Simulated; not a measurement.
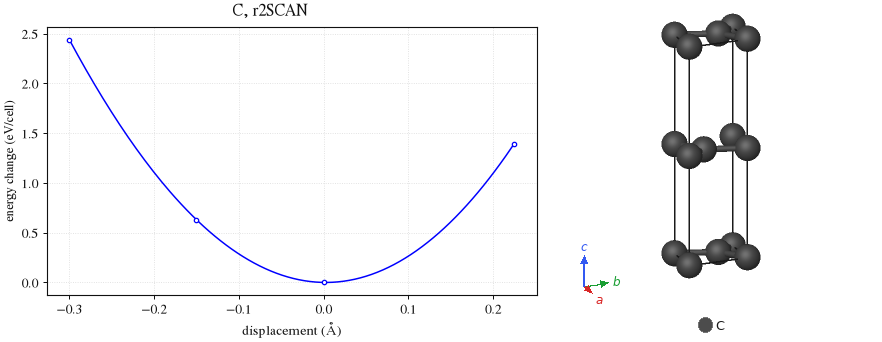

How it was computed, with an electronic-structure code: one atom of a crystal moved along a line, all else fixed, by plane-wave density functional theory with PAW datasets, free energies less that of the undisturbed cell; scalar-relativistic. Level: r2SCAN, no spin polarisation.

```json
{"setting": "wave cutoff", "value": "500 eV"}
{"setting": "k mesh", "value": "24×24×8"}
{"setting": "occupations", "value": "Gaussian"}
{"setting": "smearing width", "value": "0.15 eV"}
{"setting": "k shift", "value": "(0, 0, 0) (mesh steps)"}
{"setting": "start", "value": "relaxed"}
{"setting": "moved atom", "value": "1"}
{"setting": "direction", "value": "(-0.5, -0.866, 0) (Cartesian unit vector)"}
```

The given structure:
```xyz
4
Lattice="2.4559 0.0000 0.0000 -1.2279 2.1269 0.0000 0.0000 0.0000 7.0498" Properties=species:S:1:pos:R:3 pbc="T T T"
C     0.0000    0.0000    0.0176
C     0.0000    0.0000    3.5425
C     0.0000    1.4179    0.0176
C     1.2279    0.7090    3.5425
```

Caption: Energy change against displacement for C, space group P6_3/mmc (No. 194). The cell is drawn beside the plot.

The energy rises on both sides of the starting structure, which is therefore the lowest of these points. The energy change is 2.44 eV/cell at displacement −0.300 Å and 1.40 eV/cell at 0.225 Å; the lowest computed point is at displacement 0.000 Å (0.00 eV/cell).

Cost: 4 of the runs behind this (r2SCAN single point; inputs of 4 atoms) took 16 to 85 s of wall time each, on one thread of Intel Xeon at 2.7 GHz. Launch command: `dft run input.yaml --threads 1 --pin off --max-ram 2560MiB --backend cpu --events-out ev --progress --plain --runs-dir out`. The hosts were shared, and the program was a development build.
